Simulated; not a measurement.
# Calculations on Zn$_{16}$Se$_{8}$S$_{7}$

### Relaxation

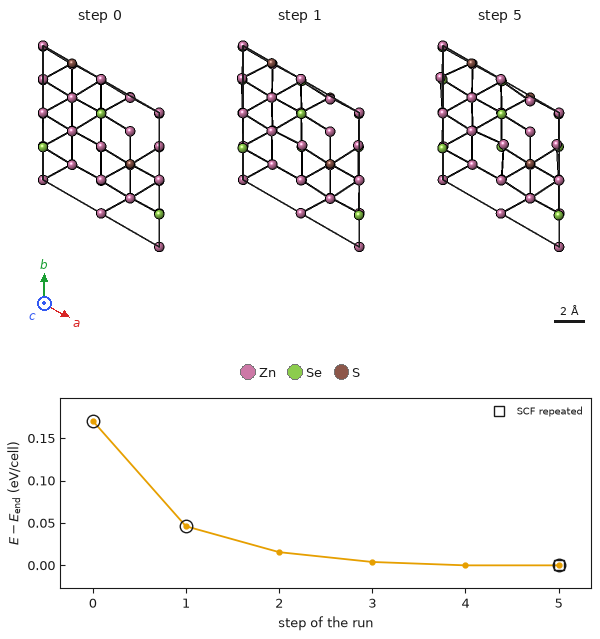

Frames of a relaxation of a defect cell of composition Zn$_{16}$Se$_{8}$S$_{7}$ (coarse preliminary run), marked on the history of the run. The picture is a ball-and-stick view of the cell of the calculation (origin shifted), seen along the c axis.

Case: S vacancy (site b), charge +0, atoms relaxed at the host's cell.

All numbers below come from DFT PBE, scalar-relativistic, plane waves, PAW. Settings: plane-wave cutoff 420 eV; k-point mesh 1 × 1 × 1; occupations gaussian; smearing width 0.01 eV; no spin polarisation; atoms relaxed in a fixed cell; force threshold 0.025 eV/Å; at most 45 steps.

### Describe the path.

The energy falls by 0.170 eV per cell of the calculation in 4 accepted moves (5 points after the start). The largest force component goes from 0.2 to 0.0071 eV/Å. 1 step only repeated the SCF at the same geometry. The largest moves, 0.24 Å, are those of Zn atoms. By element the largest moves are Zn 0.24 Å, Se 0.08 Å, S 0.04 Å. The lattice vectors keep their values. Near-neighbour distances that change, for instance: Se–Zn 2.462 → 2.498 Å, S–Zn 2.378 → 2.410 Å, Se–Zn 2.462 → 2.469 Å. Bond angles that change, for instance: Se–Zn–Se 106.7° → 101.8°, Zn–S–Zn 112.3° → 117.2°, Zn–Se–Zn 110.9° → 115.7°. From step 0 to 1: Zn atoms move most (0.11 Å), energy −0.124 eV per cell of the calculation. From step 1 to 5: Zn atoms move most (0.13 Å), energy −46.1 meV per cell of the calculation.

| step | E − E(0), meV/atom | largest force component, eV/Å | note |
| --- | --- | --- | --- |
| 0 | 0.00 | 0.2007 |  |
| 1 | -4.01 | 0.1139 |  |
| 2 | -5.00 | 0.0814 |  |
| 3 | -5.37 | 0.0632 |  |
| 4 | -5.50 | 0.0072 |  |
| 5 | -5.50 | 0.0071 | same geometry, SCF repeated |

### Relaxation

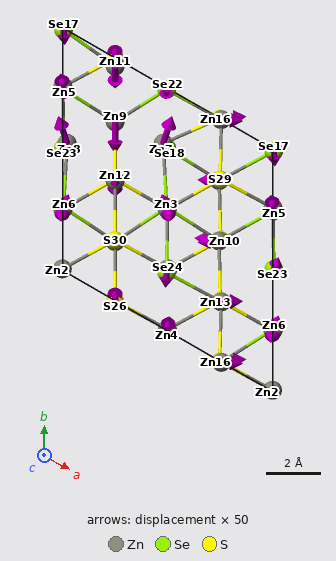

A relaxation of a defect cell of composition Zn₁₆Se₈S₇ (cell charge +2) (coarse preliminary run). The starting structure is drawn; purple arrows show the displacements, 50 times their true length.

The picture is a ball-and-stick view of the cell of the calculation, seen along the c axis.

Case: S vacancy (site b), charge +2, atoms relaxed at the host's cell.

All numbers below come from an electronic-structure code, DFT PBE, scalar-relativistic, plane waves, PAW.

Input file:
```yaml
crystal:
  lattice:
    - [0.0, 7.9005678394, -5.5866697388]
    - [-7.9005678394, 0.0, 5.5866697388]
    - [7.9005678394, 0.0, 5.5866697388]
  atoms:
    - { symbol: Zn, position: [0.5012263171, 0.2565538667, 0.0065538667] }
    - { symbol: Zn, position: [-0.0012263171, 0.0053275496, 0.7553275496] }
    - { symbol: Zn, position: [0.498755354, 0.5015627019, 0.7565934835] }
    - { symbol: Zn, position: [0.498755354, 0.0065934835, 0.2515627019] }
    - { symbol: Zn, position: [0.001244646, 0.7578381296, 0.0028073479] }
    - { symbol: Zn, position: [0.001244646, 0.2528073479, 0.5078381296] }
    - { symbol: Zn, position: [0.4788071074, 0.7628538683, 0.5128538683] }
    - { symbol: Zn, position: [0.0211928926, 0.5340467609, 0.2840467609] }
    - { symbol: Zn, position: [0.25, 0.7371461317, 0.7159532391] }
    - { symbol: Zn, position: [0.7449692184, 0.4934065165, 0.4921618704] }
    - { symbol: Zn, position: [0.25, 0.9659532391, 0.4871461317] }
    - { symbol: Zn, position: [0.25, 0.4946724504, 0.9934461333] }
    - { symbol: Zn, position: [0.7550307816, 0.2471926521, 0.7484372981] }
    - { symbol: Zn, position: [0.7449692184, 0.7421618704, 0.2434065165] }
    - { symbol: Zn, position: [0.25, 0.2434461333, 0.2446724504] }
    - { symbol: Zn, position: [0.7550307816, 0.9984372981, 0.9971926521] }
    - { symbol: Se, position: [0.0048078571, -0.0065632342, 0.4980556613] }
    - { symbol: Se, position: [0.4953811045, 0.7519443387, 0.2567521958] }
    - { symbol: Se, position: [0.0046188955, 0.2613710913, 0.2565632342] }
    - { symbol: Se, position: [0.0048078571, 0.7480556613, 0.7434367658] }
    - { symbol: Se, position: [0.4953811045, 0.5067521958, 0.5019443387] }
    - { symbol: Se, position: [0.4951921429, -0.0067521958, -0.0113710913] }
    - { symbol: Se, position: [0.0046188955, 0.5065632342, 0.0113710913] }
    - { symbol: Se, position: [0.4951921429, 0.2386289087, 0.7432478042] }
    - { symbol: S, position: [0.7527334758, 0.5020709294, 0.2520709294] }
    - { symbol: S, position: [0.25, -0.0020709294, 0.2506625464] }
    - { symbol: S, position: [0.25, 0.5006625464, 0.7479290706] }
    - { symbol: S, position: [0.75, 0.25, 0.5] }
    - { symbol: S, position: [0.75, 0.75, 0.0] }
    - { symbol: S, position: [0.25, 0.25, 0.0] }
    - { symbol: S, position: [0.7472665242, -0.0006625464, 0.7493374536] }
  host:
    lattice:
      - [3.9502839197, 0.0, 0.0]
      - [0.0, 3.9502839197, 0.0]
      - [0.0, 0.0, 5.5866697388]
    atoms:
      - { symbol: Zn, position: [0.5, 0.0, 0.7630671557] }
      - { symbol: Zn, position: [0.0, 0.5, 0.2369328443] }
      - { symbol: Se, position: [0.0, 0.0, 0.5] }
      - { symbol: S, position: [0.5, 0.5, 0.0] }
total_charge: 2
basis:
  ecutwfc: 420
  xc_grid: 2
kpoints:
  mp_grid: { grid: [1, 1, 1], shift: [0.0, 0.0, 0.0] }
hamiltonian:
  xc: pbe
scf:
  occupations: { method: gaussian, width: 0.01 }
output:
  forces: true
  stress: false
  eigenvalues: true
  charged_corrections:
    defect_position: [0.25, 0.75, 0.5]
    epsilon: [[10.1236, 0.0, 0.0], [0.0, 10.1236, 0.0], [0.0, 0.0, 10.0898]]
relax:
  adjacent_minimum: "off"
  f_tol: 0.025
  max_steps: 45
```

Command:
```bash
dft run input.yaml --threads 4 --pin off --max-ram 8192MiB --backend cpu --events-out ev --progress --plain --runs-dir out
```

Q: What did the optimiser do to the structure, and how much energy did it gain?

A: The largest moves, 0.026 Å, are those of Zn7, Zn8, Zn9 and Zn11. Zn7 goes along [1 3 3]. Largest moves by element: Zn 0.026 Å, S 0.020 Å, Se 0.012 Å. The cell doesn't change. Among the contacts that change: Zn12–S27 2.396 → 2.383 Å, Zn10–Se20 2.471 → 2.479 Å, Zn11–Se17 2.506 → 2.513 Å, Zn12–S30 2.389 → 2.384 Å. After 2 geometry steps the energy has fallen by 6.6 meV per cell of the calculation. Largest force component: 0.076 eV/Å at the start, 0.0072 eV/Å at the end.

Limits of the set-up: the k-point mesh is coarse for a cell with partly filled bands; the cell is charged, on a uniform background, and energies carry no finite-size correction.

### Defect

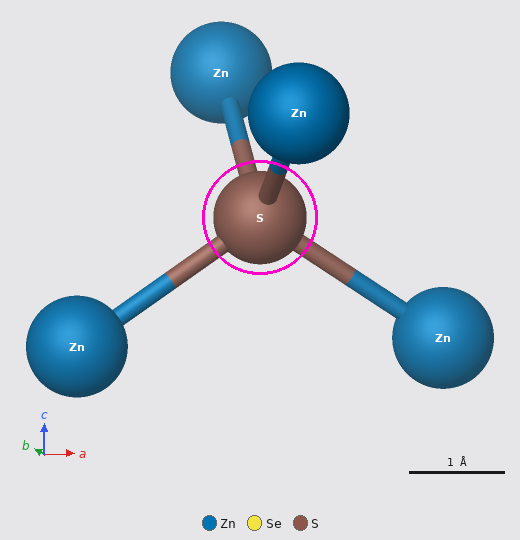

Perfect Zn2SeS. The picture is a ball-and-stick view of the atoms within 3.3 Å of one point, seen slightly off an axis.

Theory: DFT PBE, scalar-relativistic, plane waves, PAW. Set-up: plane-wave cutoff 420 eV; k-point mesh 1 × 1 × 1; occupations gaussian; smearing width 0.01 eV; no spin polarisation. The cell is small and the k-mesh coarse, so the numbers are rough. The axes drawn are those of the host's conventional cell.

A sulfur atom is taken out (a vacancy) at the ringed place, in charge state 0. The supercell has 32 sites, and the atoms are relaxed at the host's cell.

### Predict the relaxed surroundings of the defect.

Around the empty S site the host had 4 Zn at 2.38 Å; after relaxation the nearest atoms are 4 Zn at 2.14 Å. Of the host's atoms, a zinc atom moves furthest from its site, by 0.24 Å. Relaxing the atoms from the host's sites lowers the energy by 0.17 eV. At a tolerance of 0.02 Å the relaxed supercell has space group I-42m.

The relaxed defect, seen from the same direction:

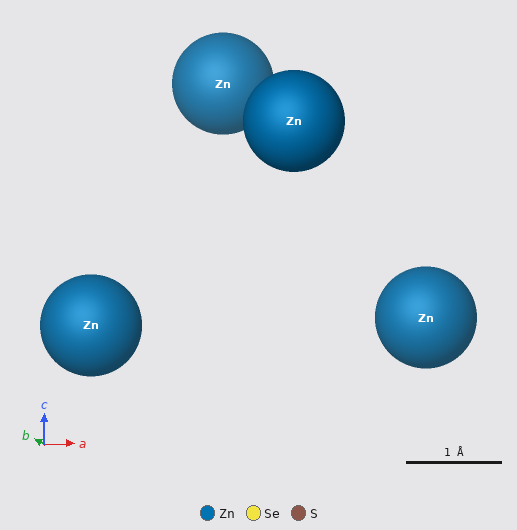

Wall time of the runs, where recorded: PBE single point (32 atoms), 4.3 s; PBE relaxation (2 runs, 31 atoms), 22 to 23 s each. They ran on 4 threads of Arm Neoverse V1. This isn't a like-for-like benchmark. The machines were shared, so the times are rough. The program was a development build.
